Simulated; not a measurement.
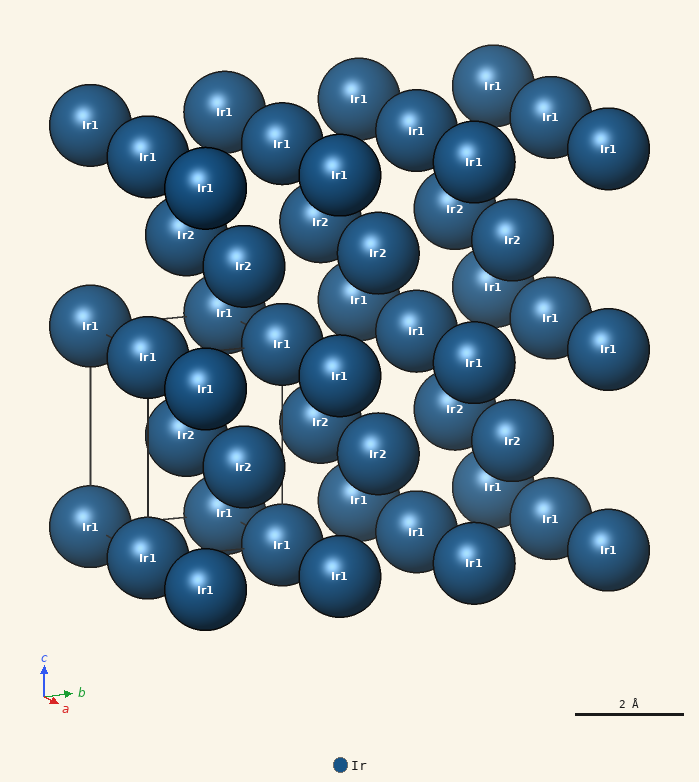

**Figure 1.** The starting structure (spheres-only view of the cell of the calculation, repeated 2 × 3 × 2, seen slightly off an axis; atoms are numbered from 1 in the order of the input). An atom can appear more than once, as a periodic image.

**Ir: geometry relaxation**

The run: geometry relaxation of Ir (2 atoms in the cell). Method and program: DFT r2SCAN, scalar-relativistic, plane waves, PAW, no spin polarisation.

The structure derives from a Materials Project entry. It belongs to a series of runs on one base structure; here: uniaxial strain along a, b, c and atoms relaxed: +1.0 %. Figures and captions count atoms from 1; the log counts them from 0 in places.

Log
```
Engine: dft, x86_64-unknown-linux-gnu
Pseudopotentials: kind: paw
Pseudopotential: Ir, paw, valence charge 17, recommended cutoff 500 eV (meta_gga), Ir.paw
Functional definition: r2SCAN
  parameter k0 = 0.174
  parameter k1 = 0.065
  parameter a1 = 4.9479
  exchange = r2scan_x(k0 = k0, k1 = k1, a1 = a1)
  correlation = r2scan_c
Crystal: 2 atoms, lattice volume = 28.545 Å³
Basis set: ecut = 500 eV, 699 PW (Γ), exchange–correlation on 96×80×120 points (64 copies of the dense FFT grid, shifted against one another)
Bands: 21, of which v1, the nominal top of the filled ones, is band 17 counted from 1 (16 counted from 0)
Symmetry: 16 space group operations
Space group: Immm (ITA 71), of the structure as read, at distance tolerance 3.1e-5 Å
k-points: 968 of 5600
Non-local potential: Ir, projectors of the file, l = 0: 3, l = 1: 2, l = 2: 2, l = 3: 1
PAW form: soft (Blöchl's): semilocal exchange-correlation on the pseudo side does not see the compensation charge
PAW frozen core: Ir, regenerated for the run's functional (the file was generated under x = pbe(κ = 0.804, μ = 0.2195149727645171), c = pbe(β = 0.06672455060314922))
PAW one-centre angular grid: Ir, 590 points (default); XC on 160 Gauss nodes
Initial density: superposition of atomic densities (neutral atoms: chi_scale 0, normalization atom), corrected by the library's trained network
Initial wavefunctions: pseudopotential atomic-orbital guess
Functional: x = r2scan, c = r2scan; τ floored in thin density (d = 2e-4 eV/Å³)
SCF iter   1: F=—  HF=-23897.393062 eV  |F-HF|=—  |Δ(HF+E_count)|=         —  Δρ=1.09e-2  dr2=1.46e-2  dr2_τ=7.24e-2  ethr=1.77e-3  ⟨swp⟩=5.2  Hψ=81131  notcnv=0
preconditioner: auto → none  [metal: Δε(μ)=0.006 eV  Ē_g=8.357 eV  σ=0.100 eV  W_gap=0.03  n_scr=6 (ndim 8)  ℏωp=29.5 eV  f_vac=0.000  D(μ)=1.65/eV (n_scr^D=14)  sad-step TF]
SCF iter   2: F=—  HF=-23897.446913 eV  |F-HF|=—  |Δ(HF+E_count)|=   5.39e-2  Δρ=6.65e-3  dr2=5.62e-3  dr2_τ=6.99e-4  ethr=4.29e-5  ⟨swp⟩=2.0  Hψ=38649  notcnv=0  defer=156
SCF iter   3: F=—  HF=-23897.447762 eV  |F-HF|=—  |Δ(HF+E_count)|=   8.49e-4  Δρ=9.23e-4  dr2=1.93e-4  dr2_τ=5.11e-5  ethr=1.65e-5  ⟨swp⟩=2.0  Hψ=28782  notcnv=0  defer=156
SCF iter   4: F=—  HF=-23897.447756 eV  |F-HF|=—  |Δ(HF+E_count)|=   5.53e-6  Δρ=1.44e-4  dr2=2.83e-6  dr2_τ=1.79e-6  ethr=5.67e-7  ⟨swp⟩=2.1  Hψ=29969  notcnv=0  defer=156
SCF iter   5: F=—  HF=-23897.447759 eV  |F-HF|=—  |Δ(HF+E_count)|=   2.35e-6  Δρ=5.84e-5  dr2=5.60e-7  dr2_τ=1.07e-7  ethr=8.33e-9  ⟨swp⟩=2.6  Hψ=34809  notcnv=0  defer=156
SCF iter   6: F=-23897.447759 eV  HF=-23897.447759 eV  |F-HF|=4.68e-8  |Δ(HF+E_count)|=   5.83e-7  Δρ=1.75e-5  dr2=5.57e-8  dr2_τ=2.98e-9  ethr=2.94e-10  ⟨swp⟩=4.1  Hψ=83404  notcnv=0
SCF 1 converged in 6 iterations: F = -23897.447759 eV  dr2 = 5.57e-8
  greatest PAW one-centre occupation: 1.000 electrons in one spin orbital (limit 2), on the Ir atom at site 1 (counted from 0), in its partial waves of l = 0
relax step   1: F+E_penalty+E_count = -23897.44775913 eV  Δ(F+E_penalty+E_count) = +0.000e0 eV  max|allowed force component| = 1.104e-29 eV/Å  Δτ_max = 0.0000 Å  P = -1.775 GPa  Ω = 28.545 Å³  fix = [a, alpha, beta, gamma]  reactions: a -5.965 GPa  (6 SCF iters, dr2 threshold 1.00e-7 eV, accepted)
Crystal: 2 atoms, lattice volume = 28.590 Å³
Initial density: handed on by an earlier stage of this run
Initial wavefunctions: those handed on with the density
iter 1 solved again at ethr=4.57e-8 eV; its pass at ethr=3.10e-3 eV (dr2=1.55e-5 eV) is discarded
SCF iter   1: F=—  HF=-23897.446746 eV  |F-HF|=—  |Δ(HF+E_count)|=         —  Δρ=5.07e-4  dr2=4.65e-5  dr2_τ=1.38e-3  ethr=4.57e-8  ⟨swp⟩=3.0  Hψ=114226  notcnv=0
eigensolver tolerance schedule calibrated: the retry pair's looser diagonalisation under-reported the residual by θ = 0.67 (0.14/decade); ethr = c·dr2/N_el runs at the constant in force after the calibration composes with the one it found (an armed cap, an earlier calibration), c = 5.3e-2
preconditioner: auto → none  [metal: Δε(μ)=0.002 eV  Ē_g=8.327 eV  σ=0.100 eV  W_gap=0.01  n_scr=6 (ndim 8)  ℏωp=29.5 eV  f_vac=0.000  D(μ)=1.62/eV (n_scr^D=14)]
SCF iter   2: F=—  HF=-23897.447592 eV  |F-HF|=—  |Δ(HF+E_count)|=   8.46e-4  Δρ=1.67e-4  dr2=3.01e-6  dr2_τ=2.30e-6  ethr=4.57e-8  ⟨swp⟩=2.2  Hψ=37170  notcnv=0
SCF iter   3: F=—  HF=-23897.447593 eV  |F-HF|=—  |Δ(HF+E_count)|=   8.46e-7  Δρ=8.44e-5  dr2=4.30e-7  dr2_τ=1.13e-7  ethr=3.10e-10  ⟨swp⟩=6.7  Hψ=97003  notcnv=0
SCF iter   4: F=-23897.447593 eV  HF=-23897.447593 eV  |F-HF|=4.71e-8  |Δ(HF+E_count)|=   7.76e-7  Δρ=2.29e-5  dr2=3.87e-8  dr2_τ=2.01e-8  ethr=3.10e-10  ⟨swp⟩=5.2  Hψ=81861  notcnv=0
SCF 2 converged in 4 iterations: F = -23897.447593 eV  dr2 = 3.87e-8
relax step   2: F+E_penalty+E_count = -23897.44759345 eV  Δ(F+E_penalty+E_count) = +1.657e-4 eV  max|allowed force component| = 2.465e-31 eV/Å  Δτ_max = 0.0000 Å  P = -2.377 GPa  Ω = 28.590 Å³  energy of the carried Pulay correction = -3.323e-5 eV  fix = [a, alpha, beta, gamma]  (4 SCF iters, dr2 threshold 2.00e-7 eV, rejected (line search))
Crystal: 2 atoms, lattice volume = 28.561 Å³
iter 1 solved again at ethr=1.66e-8 eV; its pass at ethr=3.10e-3 eV (dr2=5.66e-6 eV) is discarded
SCF iter   1: F=—  HF=-23897.447564 eV  |F-HF|=—  |Δ(HF+E_count)|=         —  Δρ=2.84e-4  dr2=1.52e-5  dr2_τ=4.78e-4  ethr=1.66e-8  ⟨swp⟩=3.0  Hψ=112227  notcnv=0
eigensolver tolerance schedule calibrated: the retry pair's looser diagonalisation under-reported the residual by θ = 0.63 (0.12/decade); ethr = c·dr2/N_el runs at the constant in force after the calibration composes with the one it found (an armed cap, an earlier calibration), c = 7.0e-2
preconditioner: auto → none  [metal: Δε(μ)=0.001 eV  Ē_g=8.339 eV  σ=0.100 eV  W_gap=0.00  n_scr=6 (ndim 8)  ℏωp=29.5 eV  f_vac=0.000  D(μ)=1.61/eV (n_scr^D=14)]
SCF iter   2: F=—  HF=-23897.447859 eV  |F-HF|=—  |Δ(HF+E_count)|=   2.95e-4  Δρ=8.94e-5  dr2=9.29e-7  dr2_τ=7.79e-7  ethr=1.66e-8  ⟨swp⟩=2.2  Hψ=37108  notcnv=0
SCF iter   3: F=—  HF=-23897.447860 eV  |F-HF|=—  |Δ(HF+E_count)|=   9.04e-7  Δρ=4.34e-5  dr2=1.12e-7  dr2_τ=3.12e-8  ethr=1.92e-9  ⟨swp⟩=2.7  Hψ=35626  notcnv=0
SCF iter   4: F=—  HF=-23897.447860 eV  |F-HF|=—  |Δ(HF+E_count)|=   1.77e-7  Δρ=1.25e-5  dr2=9.75e-9  dr2_τ=5.05e-9  ethr=2.32e-10  ⟨swp⟩=2.6  Hψ=35798  notcnv=0
SCF iter   5: F=—  HF=-23897.447860 eV  |F-HF|=—  |Δ(HF+E_count)|=   1.68e-8  Δρ=2.19e-6  dr2=8.01e-10  dr2_τ=7.65e-11  ethr=2.01e-11  ⟨swp⟩=2.0  Hψ=34618  notcnv=0
SCF iter   6: F=—  HF=-23897.447860 eV  |F-HF|=—  |Δ(HF+E_count)|=  6.91e-11  Δρ=3.05e-7  dr2=1.54e-11  dr2_τ=1.05e-12  ethr=1.65e-12  ⟨swp⟩=3.0  Hψ=37884  notcnv=0
SCF iter   7: F=-23897.447860 eV  HF=-23897.447860 eV  |F-HF|=3.64e-12  |Δ(HF+E_count)|=  3.64e-12  Δρ=4.93e-8  dr2=4.20e-13  dr2_τ=6.81e-14  ethr=1.00e-12  ⟨swp⟩=5.0  Hψ=82520  notcnv=0
SCF 3 converged in 7 iterations: F = -23897.447860 eV  dr2 = 4.20e-13
relax step   3: F+E_penalty+E_count = -23897.44785982 eV  Δ(F+E_penalty+E_count) = -1.007e-4 eV  max|allowed force component| = 3.155e-30 eV/Å  Δτ_max = 0.0000 Å  P = -1.996 GPa  Ω = 28.561 Å³  energy of the carried Pulay correction = -1.206e-5 eV  fix = [a, alpha, beta, gamma]  reactions: a -5.981 GPa  (7 SCF iters, accepted)
Initial wavefunctions: pseudopotential atomic-orbital guess (no wavefunctions were taken with the density)
iter 1 solved again at ethr=8.07e-9 eV; its pass at ethr=3.10e-3 eV (dr2=2.74e-6 eV) is discarded
SCF iter   1: F=—  HF=-23897.447854 eV  |F-HF|=—  |Δ(HF+E_count)|=         —  Δρ=1.11e-4  dr2=6.22e-8  dr2_τ=1.18e-8  ethr=8.07e-9  ⟨swp⟩=3.9  Hψ=145198  notcnv=0
SCF iter   2: F=—  HF=-23897.447866 eV  |F-HF|=—  |Δ(HF+E_count)|=   1.23e-5  Δρ=5.56e-5  dr2=1.55e-8  dr2_τ=4.23e-7  ethr=1.83e-10  ⟨swp⟩=2.0  Hψ=27999  notcnv=0
SCF iter   3: F=—  HF=-23897.447871 eV  |F-HF|=—  |Δ(HF+E_count)|=   4.60e-6  Δρ=1.65e-6  dr2=4.98e-10  dr2_τ=2.36e-10  ethr=4.56e-11  ⟨swp⟩=2.0  Hψ=28986  notcnv=0
SCF iter   4: F=—  HF=-23897.447871 eV  |F-HF|=—  |Δ(HF+E_count)|=  7.35e-10  Δρ=4.96e-7  dr2=1.70e-11  dr2_τ=6.11e-12  ethr=1.46e-12  ⟨swp⟩=2.5  Hψ=33112  notcnv=0
SCF iter   5: F=-23897.447871 eV  HF=-23897.447871 eV  |F-HF|=7.28e-12  |Δ(HF+E_count)|=  1.27e-10  Δρ=8.03e-8  dr2=1.12e-12  dr2_τ=3.60e-13  ethr=1.00e-12  ⟨swp⟩=5.3  Hψ=82963  notcnv=0
SCF 4 converged in 5 iterations: F = -23897.447871 eV  dr2 = 1.12e-12
relax step   4: F+E_penalty+E_count = -23897.44787080 eV  Δ(F+E_penalty+E_count) = -1.097e-5 eV  max|allowed force component| = 3.155e-30 eV/Å  Δτ_max = 0.0000 Å  P = -1.995 GPa  Ω = 28.561 Å³  fix = [a, alpha, beta, gamma]  reactions: a -5.981 GPa  stress off target by 7.03e-3 GPa on what of the cell is left free  SCF on the basis re-selected at this cell (its energy is not comparable with the rows above)  (5 SCF iters)
```

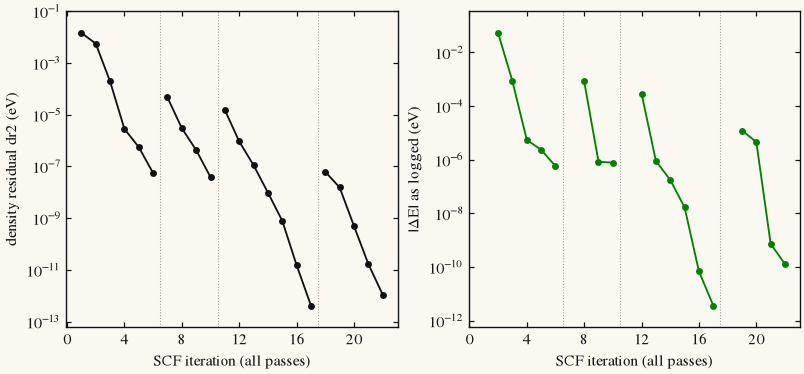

**Figure 2.** Convergence of the self-consistent field: density residual dr2 and size of the energy change against the SCF iteration. The dotted lines part the SCF passes of the relaxation: geometry steps, rejected trials and re-solves on a re-selected basis. The passes take 6, 4, 7 and 5 iterations.

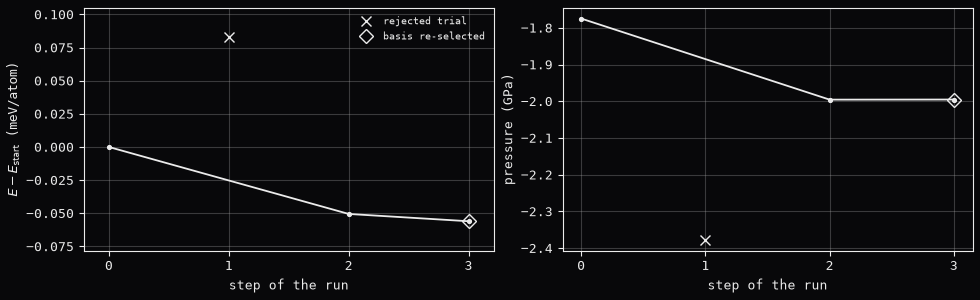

**Figure 3.** Progress of the relaxation, step by step (the first geometry is step 0 here and step 1 in the log). Over 2 geometry steps the energy falls by 0.1 meV per atom. All forces vanish by symmetry, so only the cell relaxes. Pressure: −1.77 GPa at the start and −2.00 GPa at the end. The line search rejected the trial step at point 1 (counted from 0) and went back. The atoms keep their places relative to the cell (all moves are under 0.005 Å). A last SCF at the same geometry on a re-selected plane-wave basis shifts the energy by next to nothing (0.0 meV per atom).

```
basis re-selected at this cell: Δ(F+E_penalty+E_count) = -1.097e-5 eV, ΔP = +0.000 GPa vs the last step (what re-selecting the basis moved, of the pressure what is left beyond the Pulay correction that the steps carried, after the strain that the cell walked since its last selection, with what the two solves' SCF thresholds leave and, on support functions, any second-order correction that the steps lacked; it is no measure of the basis error at this ecutwfc). This SCF's stress stands 7.03e-3 GPa from its target on what of the cell is left free (relax.cell.stress_tol is 1.50e-2 GPa) and its largest allowed force component is 3.16e-30 eV/Å (relax.f_tol is 8.00e-3 eV/Å): within both
SCF converged after 5 iterations
Free energy (F): -23897.447871 eV
Harris-Foulkes:  -23897.447871 eV  (|F-HF|=7.28e-12)
Internal energy: -23897.439823 eV  (E = F + TS)
E sigma→0 (E₀):  -23897.443847 eV
Entropy (-TS):   -0.008048 eV (-4.024 meV/atom)
Fermi energy:    25.251648 eV
--- Per-component energies (eV) ---
  E_band       = -210.203840
  E_kinetic    = 1246.480244
  E_local      = -2154.004409  (includes V_loc(G=0)·N_el)
  E_nonlocal   = 147.811229
  E_hartree    = 827.156188
  E_xc         = -510.780268
  E_vxc        = -666.913745  (∫ρ·V_xc dr)
  E_paw        = -18499.342320  (= ΣΔE_a)
  E_vpaw       = -479.293450  (= ΣTr[D̂ρ^β])
  E_aug_tail   = -0.000026  (compensation charges beyond the density's cutoff)
  E_vtau       = 41.403992  (kinetic-family band-sum trace: ∫τ·v_τ [+ j·A + Jᵃ·Aᵃ] dr)
  E_ewald      = -4954.126672
  E_core_change = -0.633787  (= ΣΔE_core)
  E_smearing   = -0.008048  (= −TS)
  E_closure    = 0.000000  (closes the sum)
  Σ components = -23897.447871   (vs F -23897.447871, Δ=0.00e0)
--- Forces (eV/Å), atoms counted from 1 ---
  atom   1  Ir    -0.00000000    -0.00000000     0.00000000
  atom   2  Ir    -0.00000000    -0.00000000    -0.00000000
  max |Σ_I F_I| component: 3.89e-28 eV/Å
--- Stress (GPa, compression-positive) ---
       -2.993929      -2.986900       0.000000
       -2.986900      -2.993929       0.000000
        0.000000       0.000000       0.002078
  P = ⅓ Tr σ = -1.9953 GPa (-19.953 kbar)
--- Band table (eV; the first three rows and the last of 968) ---
  k-point 0: bands = ["-69.6381", "-69.5407", "-26.2506", "-25.8017", "-25.7792", "-25.4850", "-25.4731", "-25.4731", "13.8689", "17.1895", "17.7511", "21.2078", "21.3832", "21.3946", "23.9363", "24.0709", "26.1041", "26.8351", "26.8440", "27.1588", "36.4121"]
  k-point 1: bands = ["-69.6369", "-69.5419", "-26.2416", "-25.7978", "-25.7754", "-25.4891", "-25.4836", "-25.4770", "13.9491", "17.2251", "17.7860", "21.2521", "21.3315", "21.4265", "23.9599", "24.0015", "26.0723", "26.7054", "26.7065", "26.8090", "36.8656"]
  k-point 2: bands = ["-69.6333", "-69.5455", "-26.2148", "-25.7863", "-25.7643", "-25.5145", "-25.5009", "-25.4884", "14.1870", "17.3246", "17.8902", "21.1497", "21.3849", "21.5562", "23.8003", "24.0297", "25.9343", "25.9793", "26.3287", "26.3473", "37.8265"]
  k-point 967: bands = ["-69.5430", "-69.5430", "-26.0340", "-26.0340", "-25.9986", "-25.9986", "-25.7894", "-25.7894", "18.9063", "18.9063", "20.2392", "20.2392", "20.3353", "20.3353", "23.4197", "23.4197", "26.7839", "26.7839", "33.7416", "33.7416", "34.6692"]
--- Relaxed structure (3 steps of the walk, 2 accepted, 1 SCFs on fresh bases) ---
  F+E_penalty+E_count = -23897.44787080 eV   max|allowed force component| = 3.155e-30 eV/Å   (the final SCF, on the basis selected at the relaxed cell)
  cell:  # Å, volume = 28.5614 Å³
    - [1.9413096666, 1.9413096666, 0.0]
    - [-1.919961573117156, 1.919961573117156, 0.0]
    - [0.0, 0.0, 3.831438062006311]
  atoms:
    - { symbol: Ir, position: [0.0, 0.0, 0.0] }
    - { symbol: Ir, position: [0.5, 0.5, 0.5000000000000001] }
```

Trajectory as extended XYZ (Å, eV, eV/Å), 4 frames, from step=1 to step=4
```
2
Lattice="1.9413 1.9413 0.0000 -1.9173 1.9173 0.0000 0.0000 0.0000 3.8346" Properties=species:S:1:pos:R:3:forces:R:3 step=1 energy=-23897.44776 pressure_GPa=-1.77
Ir    0.0000    0.0000    0.0000    0.0000   0.0000   0.0000
Ir    0.0120    1.9293    1.9173    0.0000   0.0000   0.0000
2
Lattice="1.9413 1.9413 0.0000 -1.9239 1.9239 0.0000 0.0000 0.0000 3.8275" Properties=species:S:1:pos:R:3:forces:R:3 step=2 energy=-23897.44759 pressure_GPa=-2.38 accepted=F
Ir    0.0000    0.0000    0.0000    0.0000   0.0000   0.0000
Ir    0.0087    1.9326    1.9137    0.0000   0.0000   0.0000
2
Lattice="1.9413 1.9413 0.0000 -1.9200 1.9200 0.0000 0.0000 0.0000 3.8314" Properties=species:S:1:pos:R:3:forces:R:3 step=3 energy=-23897.44786 pressure_GPa=-2.00
Ir    0.0000    0.0000    0.0000    0.0000   0.0000   0.0000
Ir    0.0107    1.9306    1.9157    0.0000   0.0000   0.0000
2
Lattice="1.9413 1.9413 0.0000 -1.9200 1.9200 0.0000 0.0000 0.0000 3.8314" Properties=species:S:1:pos:R:3:forces:R:3 step=4 energy=-23897.44787 pressure_GPa=-2.00
Ir    0.0000    0.0000    0.0000    0.0000   0.0000   0.0000
Ir    0.0107    1.9306    1.9157    0.0000   0.0000   0.0000
```

The run was set up as follows.

Input file
```yaml
crystal:
  lattice:
    - [1.9413096666, 1.9413096666, 0.0]
    - [-1.9172835569, 1.9172835569, 0.0]
    - [0.0, 0.0, 3.8345671138]
  atoms:
    - { symbol: Ir, position: [0.0, 0.0, 0.0] }
    - { symbol: Ir, position: [0.5, 0.5, 0.5] }
basis:
  ecutwfc: 500
kpoints:
  mp_grid: { grid: [20, 20, 14] }
hamiltonian:
  xc: r2scan
scf:
  occupations: { method: gaussian, width: 0.1 }
output:
  forces: true
  stress: true
  eigenvalues: true
relax:
  adjacent_minimum: "off"
  f_tol: 0.008
  max_steps: 40
  cell: { stress_tol: 0.015, fix: [a, angles] }
```

Launch command:
```bash
dft run input.yaml --threads 1 --pin off --max-ram 2560MiB --backend cpu --events-out ev --progress --plain --runs-dir out
```

Summary

- outcome: converged
- space group (tolerance 0.01 Å): Immm (71)
- electrons treated: 34
- free energy: −23897.4479 eV
- Fermi energy: 25.252 eV
- gap on the k-point mesh: none (metallic)
- pressure: −2.00 GPa
- final volume: 28.56 Å³
- largest force (length of the vector) at the end: under 0.001 eV/Å
- final cell: a = 2.745 Å, b = 2.715 Å, c = 3.831 Å, α = 90.00°, β = 90.00°, γ = 90.00°
- hardware: 1 thread of Intel Xeon (Sapphire Rapids), 64 GiB of memory available, shared host
- wall time: 2.7 min
- peak memory: 0.96 GiB

Remarks

Spin–orbit coupling is left out, which matters for Ir.
